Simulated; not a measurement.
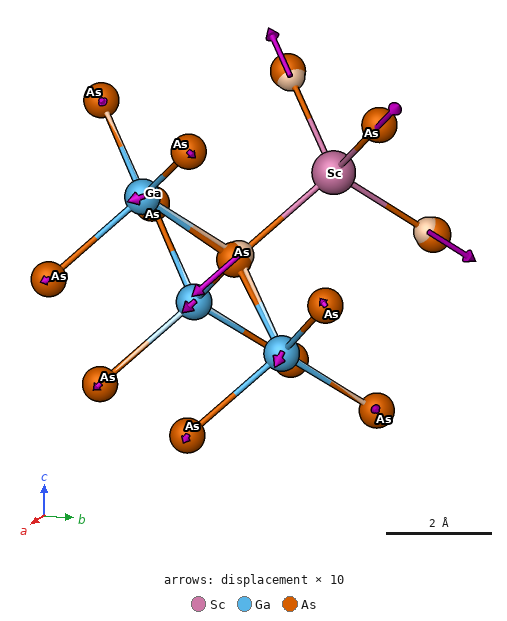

A relaxation of a defect cell of composition ScGa₁₅As₁₆. The starting structure is drawn faded, the final one solid; purple arrows show the displacements, magnified 10 times.

Style: ball-and-stick. Shown: the atoms within 4.2 Å of the atom that moves most (axes of the conventional cell (2 times the calculation's cell)), slightly off an axis. Lengths and directions refer to the drawn axes.

Theory: DFT PBEsol, scalar-relativistic, plane waves, PAW.

Input
```yaml
crystal:
  lattice:
    - [5.6578590059, -5.6578590059, 5.6578590059]
    - [-5.6578590059, -5.6578590059, -5.6578590059]
    - [5.6578590059, 5.6578590059, -5.6578590059]
  atoms:
    - { symbol: Sc, position: [0.25, 0.25, 0.5] }
    - { symbol: Ga, position: [0.5, 0.25, 0.25] }
    - { symbol: Ga, position: [0.5, 0.0, 0.5] }
    - { symbol: Ga, position: [0.75, 0.25, 0.0] }
    - { symbol: Ga, position: [0.75, 0.0, 0.25] }
    - { symbol: Ga, position: [0.75, 0.75, 0.5] }
    - { symbol: Ga, position: [0.0, 0.25, 0.75] }
    - { symbol: Ga, position: [0.0, 1.0, 0.0] }
    - { symbol: Ga, position: [0.0, 0.75, 0.25] }
    - { symbol: Ga, position: [0.0, 0.5, 0.5] }
    - { symbol: Ga, position: [0.25, 0.0, 0.75] }
    - { symbol: Ga, position: [0.25, 0.75, 0.0] }
    - { symbol: Ga, position: [0.25, 0.5, 0.25] }
    - { symbol: Ga, position: [0.5, 0.75, 0.75] }
    - { symbol: Ga, position: [0.5, 0.5, 0.0] }
    - { symbol: Ga, position: [0.75, 0.5, 0.75] }
    - { symbol: As, position: [0.5, 0.5, 0.75] }
    - { symbol: As, position: [0.75, 0.5, 0.5] }
    - { symbol: As, position: [0.75, 0.25, 0.75] }
    - { symbol: As, position: [0.0, 0.5, 0.25] }
    - { symbol: As, position: [0.0, 0.25, 0.5] }
    - { symbol: As, position: [0.0, 0.0, 0.75] }
    - { symbol: As, position: [0.25, 0.5, 0.0] }
    - { symbol: As, position: [0.25, 0.25, 0.25] }
    - { symbol: As, position: [0.25, 0.0, 0.5] }
    - { symbol: As, position: [0.25, 0.75, 0.75] }
    - { symbol: As, position: [0.5, 0.25, 0.0] }
    - { symbol: As, position: [0.5, 0.0, 0.25] }
    - { symbol: As, position: [0.5, 0.75, 0.5] }
    - { symbol: As, position: [0.75, 0.0, 0.0] }
    - { symbol: As, position: [0.75, 0.75, 0.25] }
    - { symbol: As, position: [0.0, 0.75, 0.0] }
  host:
    lattice:
      - [0.0, 2.828929503, 2.828929503]
      - [2.828929503, 0.0, 2.828929503]
      - [2.828929503, 2.828929503, 0.0]
    atoms:
      - { symbol: Ga, position: [0.0, 0.0, 0.0] }
      - { symbol: As, position: [0.25, 0.25, 0.25] }
basis:
  ecutwfc: 420
  xc_grid: 2
kpoints:
  mp_grid: { grid: [2, 2, 2], shift: [0.5, 0.5, 0.5] }
hamiltonian:
  xc: pbesol
scf:
  occupations: { method: gaussian, width: 0.02 }
output:
  forces: true
  stress: false
  eigenvalues: true
  charged_corrections: { defect_position: [0.25, 0.25, 0.5] }
  write_density: true
  write_potential: true
  elf: true
  volumetric_format: npy
relax:
  adjacent_minimum: "off"
  f_tol: 0.03
  max_steps: 40
```

Command:
```bash
dft run input.yaml --threads 8 --pin off --max-ram 16384MiB --backend cpu --events-out ev --progress --plain --runs-dir out
```

Atoms of which element are displaced furthest, and by how much?

Answer. Arsenic: up to 0.12 Å, against 0.04 Å for gallium.

What happened in the run?

Answer. The largest moves, 0.12 Å, are those of As17, As21, As24 and As25. As17 goes along [1 −1 −1]. Largest moves by element: As 0.12 Å, Ga 0.04 Å. Sc stays in place. The cell stays as it was. Some distances before and after: Sc1–As17 2.450 → 2.575 Å, Ga14–As30 2.450 → 2.435 Å, Ga14–As17 2.450 → 2.437 Å. Bond angles that change, for instance: As17–Ga16–As32 109.5° → 107.2°, Sc1–As17–Ga14 109.5° → 107.4°, Ga14–As17–Ga15 109.5° → 111.5°. After 2 geometry steps the energy has fallen by 0.360 eV per cell of the calculation. Largest force component: 0.82 eV/Å at the start, 0.013 eV/Å at the end. Cost: 43 s on 8 threads of Arm Neoverse V1 (shared host), peak memory 2.3 GiB.
